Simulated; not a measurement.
HgPd: several calculations on one system

## 1. Relaxation

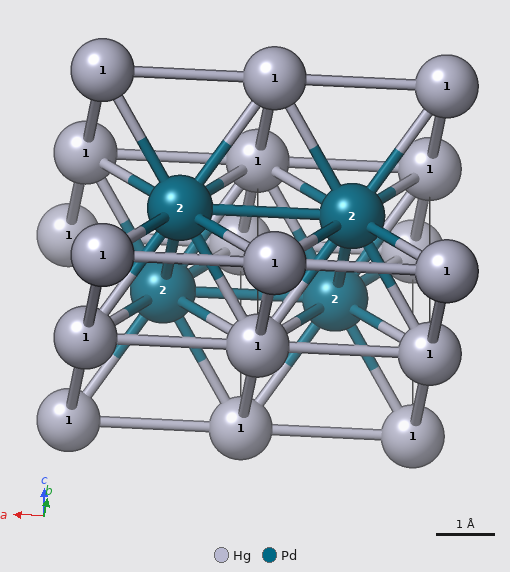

A crystal of HgPd (set up in P4/mmm) (coarse preliminary run), before the relaxation. The picture is a ball-and-stick view of the cell of the calculation, repeated 2 × 2 × 1 with one cell outlined, seen from a free direction.

Method: DFT PBE, scalar-relativistic, plane waves, PAW.

Input file:
```yaml
crystal:
  lattice:
    - [3.0299525574, 0.0, 0.0]
    - [0.0, 3.0299525574, 0.0]
    - [0.0, 0.0, 3.692]
  atoms:
    - { symbol: Hg, position: [0.0, 0.0, 0.0] }
    - { symbol: Pd, position: [0.5, 0.5, 0.5] }
basis:
  ecutwfc: 420
kpoints:
  mp_grid: { grid: [6, 6, 6] }
hamiltonian:
  xc: pbe
scf:
  occupations: { method: gaussian, width: 0.1 }
output:
  forces: true
  stress: true
  eigenvalues: true
relax:
  adjacent_minimum: "off"
  f_tol: 0.05
  max_steps: 80
  cell: { stress_tol: 0.5 }
```

Launched with:
```bash
dft run input.yaml --threads 1 --pin off --max-ram 1331MiB --backend cpu --events-out ev --progress --plain --runs-dir out
```

Q: Where does the relaxation end?

A: Over 2 accepted moves (4 points after the start) the energy falls by 56.5 meV per cell of the calculation. All forces vanish by symmetry, so only the cell relaxes. The pressure goes from 8.55 to −0.05 GPa. The line search rejected the trial step at point 1 of the run, counted from 0. At 1 point the geometry stayed and the basis and grid were re-selected for the new cell (energy shift of 0.7 meV per cell of the calculation at most each time). No atom moves by more than 0.005 Å relative to the cell. The volume changes by +6.5 %, with a = b 3.030 → 3.081 Å (+1.7 %), c 3.692 → 3.805 Å (+3.1 %). Some distances before and after: Hg1–Pd2 2.828 → 2.892 Å, Hg1–Hg1 3.030 → 3.081 Å, Pd2–Pd2 3.030 → 3.081 Å. The space group stays P4/mmm (No. 123).

History of the run:

```tsv
step	E − E(0), meV/atom	pressure, GPa	volume, Å³/atom	note
0	0.00	8.55	16.947	
1	9.26	-7.18	19.526	rejected
2	-27.51	0.18	18.029	
3	-27.91	-0.02	18.057	
4	-28.25	-0.05	18.057	same geometry, new basis
```

The end point in the same view:

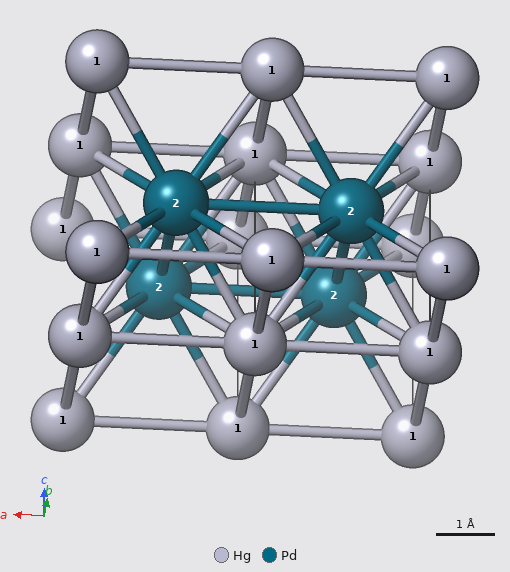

## 2. Relaxation

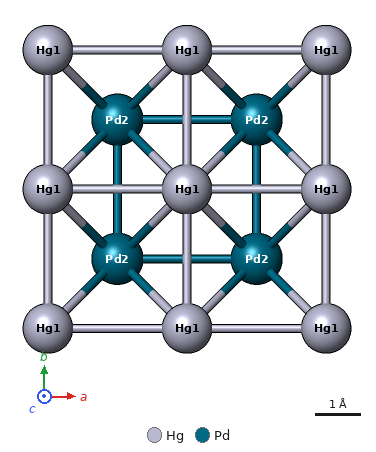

This is the input geometry for a relaxation of a crystal of HgPd (set up in P4/mmm). Style: ball-and-stick. Shown: the cell of the calculation, repeated 2 × 2 × 1 with one cell outlined, along the c axis.

Case: uniaxial strain along c of -3.0 %; a, b and atoms relaxed.

Computed with DFT PBE, scalar-relativistic, plane waves, PAW.

Input file:
```yaml
crystal:
  lattice:
    - [3.0934385993, 0.0, 0.0]
    - [0.0, 3.0934385993, 0.0]
    - [0.0, 0.0, 3.7023813596]
  atoms:
    - { symbol: Hg, position: [0.0, 0.0, 0.0] }
    - { symbol: Pd, position: [0.5, 0.5, 0.5] }
basis:
  ecutwfc: 420
kpoints:
  mp_grid: { grid: [14, 14, 12] }
hamiltonian:
  xc: pbe
scf:
  occupations: { method: gaussian, width: 0.1 }
output:
  forces: true
  stress: true
  eigenvalues: true
relax:
  adjacent_minimum: "off"
  f_tol: 0.008
  max_steps: 40
  cell: { stress_tol: 0.015, fix: [c, angles] }
```

Run as
```bash
dft run input.yaml --threads 1 --pin off --max-ram 1331MiB --backend cpu --events-out ev --progress --plain --runs-dir out
```

> Where does the relaxation end?

No atom moves by more than 0.005 Å relative to the cell. The drawn cell changes as follows: a = b 3.093 → 3.115 Å (+0.7 %), c unchanged at 3.702 Å; the volume changes by +1.4 %. Some distances before and after: Hg1–Hg1 3.093 → 3.115 Å, Pd2–Pd2 3.093 → 3.115 Å, Hg1–Pd2 2.866 → 2.877 Å. The space group stays P4/mmm (No. 123). After 2 accepted moves (4 points after the start) the energy has fallen by 2.5 meV per cell of the calculation. All forces vanish by symmetry, so only the cell relaxes. The pressure goes from 1.90 to 0.22 GPa. The line search rejected the trial step at point 1 of the run, counted from 0. At 1 point the geometry stayed and the basis and grid were re-selected for the new cell (energy shift of 0.2 meV per cell of the calculation at most each time). The run took of the order of 60 core-seconds on a shared host.

## 3. Series

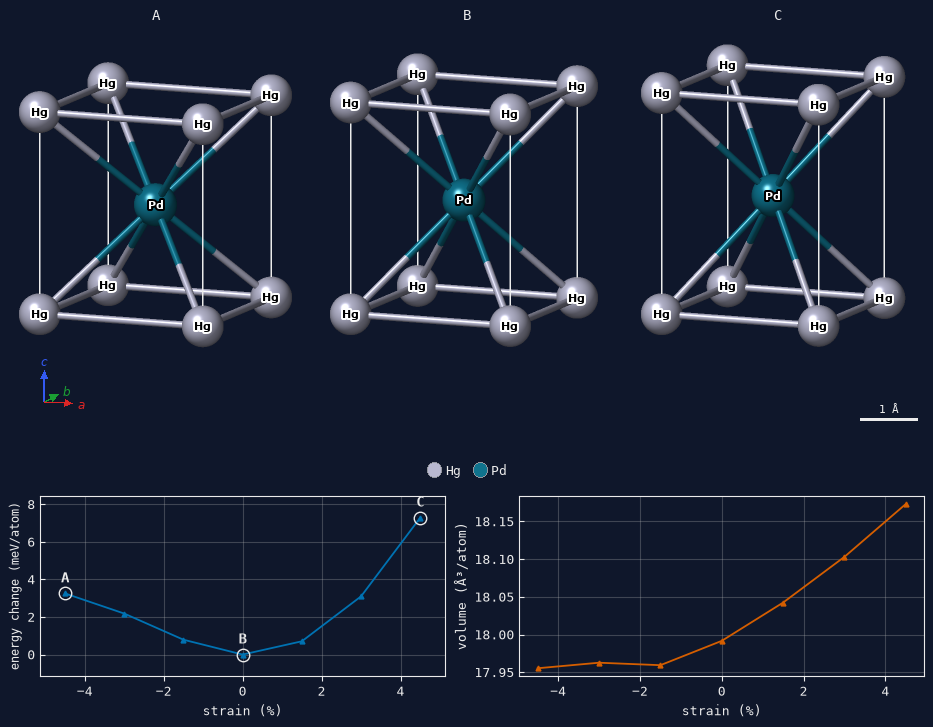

Members of a series of calculations on a crystal of HgPd (set up in P4/mmm), marked on the first curve. A ball-and-stick model of the cell of the calculation, seen slightly off an axis.

Method: DFT PBE, scalar-relativistic, plane waves, PAW. (plane-wave cutoff 420 eV; k-point mesh 14 × 14 × 12; occupations gaussian; smearing width 0.1 eV; no spin polarisation)

### Which kind of strain is it, and how does the structure respond?

Uniaxial strain along c; a, b and atoms relaxed. A (strain −4.5 %): energy change 3.3 meV/atom, volume 17.96 Å³ per atom. B (strain 0.0 %): energy change 0.0 meV/atom, volume 17.99 Å³ per atom. C (strain 4.5 %): energy change 7.3 meV/atom, volume 18.17 Å³ per atom. The rest compares A with C. Cell: a = b 3.139 → 3.019 Å (−3.8 %), c 3.645 → 3.989 Å (+9.4 %). Volume +1.2 %. Some distances before and after: Hg–Hg 3.139 → 3.019 Å, Pd–Pd 3.139 → 3.019 Å, Hg–Pd 2.872 → 2.921 Å.
